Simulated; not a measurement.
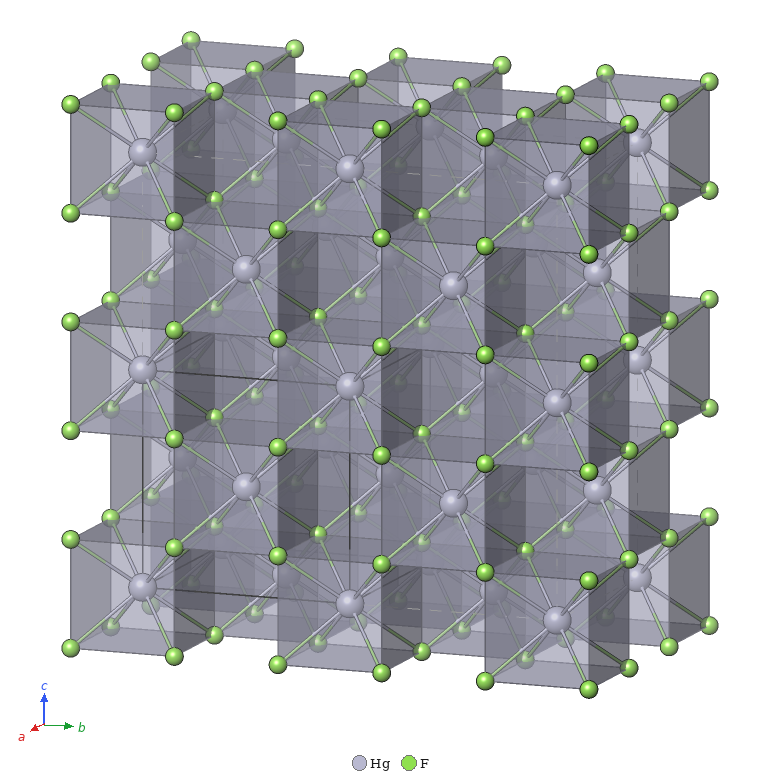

Polyhedra are drawn about Hg (bonds: F–Hg below 2.7 Å); other atoms are plain spheres.

The compound is HgF2 (space group Fm-3m, No. 225), taken as the geometry relaxed with DFT, PBE-D4, plane waves, PAW.

> What figure surrounds each Hg atom, and what does it share with the other drawn polyhedra?

Hg: HgF8 cube, sharing edges with twelve neighbours.

> How do these polyhedra hang together as a whole?

They form a three-dimensional framework of edge-sharing cubes.

> How far apart are the centres of linked polyhedra?

Centre to centre across a shared edge: 3.96 Å.

Timing: the PBE-D4 relaxation behind this (3 atoms in its input) needed 1.6 s on 2 threads (processor not recorded). The program was a development build.
